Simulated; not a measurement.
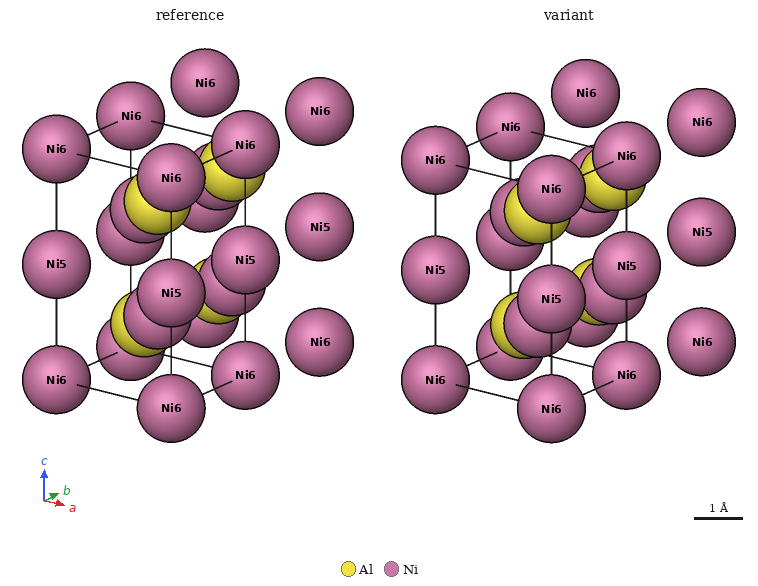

Left: a symmetric starting cell of AlNi2. Right: the same structure after one change, at the same scale. A spheres-only model of the cell of the calculation, repeated 1 × 2 × 1 with one cell outlined, seen slightly off an axis.

Level of theory: DFT PBE, scalar-relativistic, plane waves, PAW. (plane-wave cutoff 420 eV; k-point mesh 12 × 12 × 8; occupations gaussian; smearing width 0.1 eV; no spin polarisation)

Q: Which change leads from the left to the right?

A: The cell is strained by −4.9 % along c and +1.1 % across it (volume −2.8 %) and atoms are displaced by up to 0.10 Å (root mean square over those that move 0.07 Å) relative to the cell. No relaxation follows. The starting cell wasn't computed here and needn't be at equilibrium, so pressure and forces aren't due to the change alone.

Q: How do the computed properties respond?

A: The pressure is 14.6 GPa (not all of it need come from the change, since the unchanged cell can be under pressure at this level too). The principal stresses (compression positive) are 30.7 GPa along c and 6.5 GPa across it. The largest forces, 1 eV/Å, act on 2 Ni atoms of the calculation's cell. The forces mostly point back along the displacements (cosine −0.73). Some distances before and after: Al–Ni 2.476 → 2.264 to 2.486 Å, Ni–Ni 2.452 → 2.332 Å, Ni–Ni 2.766 → 2.694 Å, Ni–Ni 2.467 → 2.511 Å. The space group stays P-3m1 (No. 164).

Time and hardware: the PBE single point behind this (6 atoms in its input) took 14 s of wall time on one thread (processor not recorded). Launch command: `dft run input.yaml --threads 1 --pin off --max-ram 2560MiB --backend cpu --events-out ev --progress --plain --runs-dir out`. The program was a development build.
